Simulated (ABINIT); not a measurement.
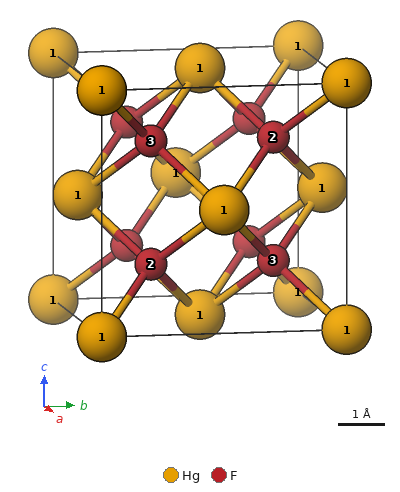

Figure 1. The input geometry (ball-and-stick view of the cell 4 times as large as that of the calculation, set on its symmetry axes, seen slightly off an axis; atoms are numbered from 1 in the order of the input).

## Run report: HgF$_{2}$, positron calculation (part 1 of 2)

- system: HgF$_{2}$ (3 atoms in the cell)
- method: Kohn-Sham DFT of a periodic cell, PBE, JTH PAW PBE v2.0, no spin polarisation (ABINIT 10.8.3)

The structure derives from an entry of the Crystallography Open Database.

**Output**
```
.Version 10.8.3 of ABINIT
 DATASET    1 : space group Fm -3 m (#225); Bravais cF (face-center cubic)
================================================================================
 Values of the parameters that define the memory need for DATASET  1.
     intxc =       0    ionmov =       0      iscf =      17    lmnmax =      18
     lnmax =       6     mgfft =      30  mpssoang =       3    mqgrid =    3001
     natom =       3  nloc_mem =       2    nspden =       1   nspinor =       1
    nsppol =       1      nsym =      48    n1xccc =       1    ntypat =       2
    occopt =       3   xclevel =       2
       mpw =        1154          nfft =       27000          nkpt =          16
 PAW method is used; the additional fine FFT grid is defined by:
   mgfftf=        45    nfftf =     91125
================================================================================
================================================================================

 DATASET    2 : space group Fm -3 m (#225); Bravais cF (face-center cubic)
================================================================================
 Values of the parameters that define the memory need for DATASET  2.
     intxc =       0    ionmov =       0      iscf =      17    lmnmax =      18
     lnmax =       6     mgfft =      30  mpssoang =       3    mqgrid =    3001
     natom =       3  nloc_mem =       2    nspden =       1   nspinor =       1
    nsppol =       1      nsym =      48    n1xccc =       1    ntypat =       2
    occopt =       2   xclevel =       2
       mpw =         570          nfft =       27000          nkpt =           1
 PAW method is used; the additional fine FFT grid is defined by:
   mgfftf=        45    nfftf =     91125
================================================================================
================================================================================

--------------------------------------------------------------------------------
------------- Echo of variables that govern the present computation ------------
--------------------------------------------------------------------------------
 -outvars: echo values of preprocessed input variables --------
            acell      1.8897261259E+00  1.8897261259E+00  1.8897261259E+00 Bohr
              amu      2.00590000E+02  1.89984032E+01
             ecut      1.90000000E+01 Hartree
           getden1          0
           getden2          1
              ixc          11
      ixcpositron1          1
      ixcpositron2         31
           jdtset        1    2
           kptopt1          1
           kptopt2          0
         kptrlatt        6    0    0      0    6    0      0    0    6
          kptrlen1     4.44165564E+01
          kptrlen2     3.00000000E+01
            natom           3
            nband1         17
            nband2          1
           ndtset           2
            ngfft          30      30      30
          ngfftdg          45      45      45
             nkpt1         16
             nkpt2          1
            nline1          4
            nline2         10
           nnsclo1          0
           nnsclo2          2
            nstep          80
             nsym          48
           ntypat           2
           occopt1          3
           occopt2          2
        optforces1          2
        optforces2          0
        optstress1          1
        optstress2          0
        pawecutdg      3.80000000E+01 Hartree
         positron1          0
         positron2          1
           prtden1          1
           prtden2          0
        prtebands           0
           prteig           0
            prtwf           0
            rprim      0.0000000000E+00  2.7700000000E+00  2.7700000000E+00
                       2.7700000000E+00  0.0000000000E+00  2.7700000000E+00
                       2.7700000000E+00  2.7700000000E+00  0.0000000000E+00
           shiftk1     0.00000000E+00  0.00000000E+00  0.00000000E+00
           shiftk2     5.00000000E-01  5.00000000E-01  5.00000000E-01
          spgroup         225
           toldfe1     0.00000000E+00 Hartree
           toldfe2     1.00000000E-07 Hartree
           tolvrs1     1.00000000E-10
           tolvrs2     0.00000000E+00
           tsmear1     1.83747000E-03 Hartree
           tsmear2     1.00000000E-02 Hartree
            typat      1  2  2
           useylm           1
           xangst      0.0000000000E+00  0.0000000000E+00  0.0000000000E+00
                       4.1550000000E+00  4.1550000000E+00  4.1550000000E+00
                       1.3850000000E+00  1.3850000000E+00  1.3850000000E+00
            xcart      0.0000000000E+00  0.0000000000E+00  0.0000000000E+00
                       7.8518120531E+00  7.8518120531E+00  7.8518120531E+00
                       2.6172706844E+00  2.6172706844E+00  2.6172706844E+00
             xred      0.0000000000E+00  0.0000000000E+00  0.0000000000E+00
                       7.5000000000E-01  7.5000000000E-01  7.5000000000E-01
                       2.5000000000E-01  2.5000000000E-01  2.5000000000E-01
            znucl       80.00000    9.00000

================================================================================

 chkinp: Checking input parameters for consistency, jdtset=   1.

 chkinp: Checking input parameters for consistency, jdtset=   2.

================================================================================
== DATASET  1 ==================================================================

--- !DatasetInfo
iteration_state: {dtset: 1, }
dimensions: {natom: 3, nkpt: 16, mband: 17, nsppol: 1, nspinor: 1, nspden: 1, mpw: 1154, }
cutoff_energies: {ecut:  19.0, pawecutdg:  38.0, }
electrons: {nelect:   2.60000000E+01, charge:   0.00000000E+00, occopt:   3.00000000E+00, tsmear:   1.83747000E-03, }
meta: {optdriver: 0, ionmov: 0, optcell: 0, iscf: 17, paral_kgb: 0, }
...

 Exchange-correlation functional for the present dataset will be:
  GGA: Perdew-Burke-Ernzerhof functional - ixc=11
  J.P.Perdew, K.Burke, M.Ernzerhof, PRL 77, 3865 (1996)

 Real(R)+Recip(G) space primitive vectors, cartesian coordinates (Bohr,Bohr^-1):
 R(1)=  0.0000000  5.2345414  5.2345414  G(1)= -0.0955194  0.0955194  0.0955194
 R(2)=  5.2345414  0.0000000  5.2345414  G(2)=  0.0955194 -0.0955194  0.0955194
 R(3)=  5.2345414  5.2345414  0.0000000  G(3)=  0.0955194  0.0955194 -0.0955194
 Unit cell volume ucvol=  2.8685730E+02 bohr^3
 Angles (23,13,12)=  6.00000000E+01  6.00000000E+01  6.00000000E+01 degrees

 Coarse grid specifications (used for wave-functions):

 getcut: wavevector=  0.0000  0.0000  0.0000  ngfft=  30  30  30
         ecut(hartree)=     19.000   => boxcut(ratio)=   2.06761

 Fine grid specifications (used for densities):

 getcut: wavevector=  0.0000  0.0000  0.0000  ngfft=  45  45  45
         ecut(hartree)=     38.000   => boxcut(ratio)=   2.14191

--- Pseudopotential description ------------------------------------------------
- pspini: atom type   1  psp file is ./Hg.GGA_PBE-JTH.xml
 Pseudopotential format is: paw10
 basis_size (lnmax)=  6 (lmn_size= 18), orbitals=   0   0   1   1   2   2
 Spheres core radius: rc_sph= 2.40020299
 Shapefunction is SIN type: shapef(r)=[sin(pi*r/rshp)/(pi*r/rshp)]**2
 Radius for shape functions =  2.25617906
 Compensation charge density is not taken into account in XC energy/potential

- pspini: atom type   2  psp file is ./F.GGA_PBE-JTH.xml
 Pseudopotential format is: paw10
 basis_size (lnmax)=  4 (lmn_size=  8), orbitals=   0   0   1   1
 Spheres core radius: rc_sph= 1.40288605
 Shapefunction is SIN type: shapef(r)=[sin(pi*r/rshp)/(pi*r/rshp)]**2
 Radius for shape functions =  1.20455331
 Compensation charge density is not taken into account in XC energy/potential

   1.40927552E+03                                ecore*ucvol(ha*bohr**3)
--------------------------------------------------------------------------------

================================================================================

--- !BeginCycle
iteration_state: {dtset: 1, }
solver: {iscf: 17, nstep: 80, nline: 4, wfoptalg: 10, }
tolerances: {tolvrs: 1.00E-10, }
...

     iter   Etot(hartree)      deltaE(h)  residm     nres2
 ETOT  1  -90.823282817936    -9.082E+01 2.787E-01 2.190E+01
 ETOT  2  -91.034171083753    -2.109E-01 6.794E-02 2.226E+01
 ETOT  3  -90.987114926473     4.706E-02 2.649E-03 5.123E+00
 ETOT  4  -90.983848975120     3.266E-03 8.540E-04 1.084E+00
 ETOT  5  -90.983499702831     3.493E-04 6.758E-04 1.412E-01
 ETOT  6  -90.985176425463    -1.677E-03 2.976E-04 3.659E-01
 ETOT  7  -90.984261687136     9.147E-04 1.358E-04 9.356E-02
 ETOT  8  -90.984333946779    -7.226E-05 6.724E-05 4.722E-03
 ETOT  9  -90.984404568079    -7.062E-05 2.928E-05 7.637E-04
 ETOT 10  -90.984408983999    -4.416E-06 1.701E-05 1.589E-03
 ETOT 11  -90.984407535345     1.449E-06 6.872E-06 8.973E-04
 ETOT 12  -90.984407069892     4.655E-07 5.409E-06 3.318E-04
 ETOT 13  -90.984406986284     8.361E-08 1.623E-06 7.873E-05
 ETOT 14  -90.984406916913     6.937E-08 1.768E-06 9.892E-07
 ETOT 15  -90.984407014137    -9.722E-08 5.650E-07 4.951E-07
 ETOT 16  -90.984407018394    -4.258E-09 6.103E-07 6.930E-08
 ETOT 17  -90.984407019058    -6.640E-10 1.940E-07 1.520E-07
 ETOT 18  -90.984407018279     7.791E-10 2.091E-07 1.587E-08
 ETOT 19  -90.984407018367    -8.809E-11 6.765E-08 2.168E-09
 ETOT 20  -90.984407018367     5.684E-14 7.225E-08 6.473E-10
 ETOT 21  -90.984407018364     3.894E-12 2.365E-08 8.963E-10
 ETOT 22  -90.984407018385    -2.174E-11 2.515E-08 8.792E-11

 At SCF step   22       nres2   =  8.79E-11 < tolvrs=  1.00E-10 =>converged.

 Cartesian components of stress tensor (hartree/bohr^3)
  sigma(1 1)= -1.39407064E-04  sigma(3 2)=  0.00000000E+00
  sigma(2 2)= -1.39407064E-04  sigma(3 1)=  0.00000000E+00
  sigma(3 3)= -1.39407064E-04  sigma(2 1)=  0.00000000E+00

--- !ResultsGS
iteration_state: {dtset: 1, }
comment   : Summary of ground state results
lattice_vectors:
- [  0.0000000,   5.2345414,   5.2345414, ]
- [  5.2345414,   0.0000000,   5.2345414, ]
- [  5.2345414,   5.2345414,   0.0000000, ]
lattice_lengths: [   7.40276,    7.40276,    7.40276, ]
lattice_angles: [ 60.000,  60.000,  60.000, ] # degrees, (23, 13, 12)
lattice_volume:   2.8685730E+02
convergence: {deltae: -2.174E-11, res2:  8.792E-11, residm:  2.515E-08, diffor: null, }
etotal    :  -9.09844070E+01
entropy   :   0.00000000E+00
fermie    :   2.76814549E-02
cartesian_stress_tensor: # hartree/bohr^3
- [ -1.39407064E-04,   0.00000000E+00,   0.00000000E+00, ]
- [  0.00000000E+00,  -1.39407064E-04,   0.00000000E+00, ]
- [  0.00000000E+00,   0.00000000E+00,  -1.39407064E-04, ]
pressure_GPa:   4.1015E+00
xred      :
- [  0.0000E+00,   0.0000E+00,   0.0000E+00, Hg]
- [  7.5000E-01,   7.5000E-01,   7.5000E-01,  F]
- [  2.5000E-01,   2.5000E-01,   2.5000E-01,  F]
cartesian_forces: # hartree/bohr
- [ -0.00000000E+00,  -0.00000000E+00,  -0.00000000E+00, ]
- [ -0.00000000E+00,  -0.00000000E+00,  -0.00000000E+00, ]
- [ -0.00000000E+00,  -0.00000000E+00,  -0.00000000E+00, ]
force_length_stats: {min:   0.00000000E+00, max:   0.00000000E+00, mean:   0.00000000E+00, }
...

 Integrated electronic density in atomic spheres:
 ------------------------------------------------
 Atom  Sphere_radius  Integrated_density
    1        2.40020          9.75198308
    2        1.40289          5.63716675
    3        1.40289          5.63716675

================================================================================

 ----iterations are completed or convergence reached----

 Mean square residual over all n,k,spin=   10.200E-11; max=  25.151E-09
 reduced coordinates (array xred) for    3 atoms
       0.000000000000      0.000000000000      0.000000000000
       0.750000000000      0.750000000000      0.750000000000
       0.250000000000      0.250000000000      0.250000000000
 rms dE/dt=  0.0000E+00; max dE/dt=  0.0000E+00; dE/dt below (all hartree)
    1       0.000000000000      0.000000000000      0.000000000000
    2       0.000000000000      0.000000000000      0.000000000000
    3       0.000000000000      0.000000000000      0.000000000000

 cartesian coordinates (angstrom) at end:
    1      0.00000000000000     0.00000000000000     0.00000000000000
    2      4.15500000000000     4.15500000000000     4.15500000000000
    3      1.38500000000000     1.38500000000000     1.38500000000000

 cartesian forces (hartree/bohr) at end:
    1     -0.00000000000000    -0.00000000000000    -0.00000000000000
    2     -0.00000000000000    -0.00000000000000    -0.00000000000000
    3     -0.00000000000000    -0.00000000000000    -0.00000000000000
 frms,max,avg= 0.0000000E+00 0.0000000E+00   0.000E+00  0.000E+00  0.000E+00 h/b
```

Run time: the ABINIT run behind this (3 atoms in its input) took 21 s on one thread of Arm Neoverse V1. The command was `abinit run.abi > log 2>&1`. The host was shared with other jobs, which can slow a run.
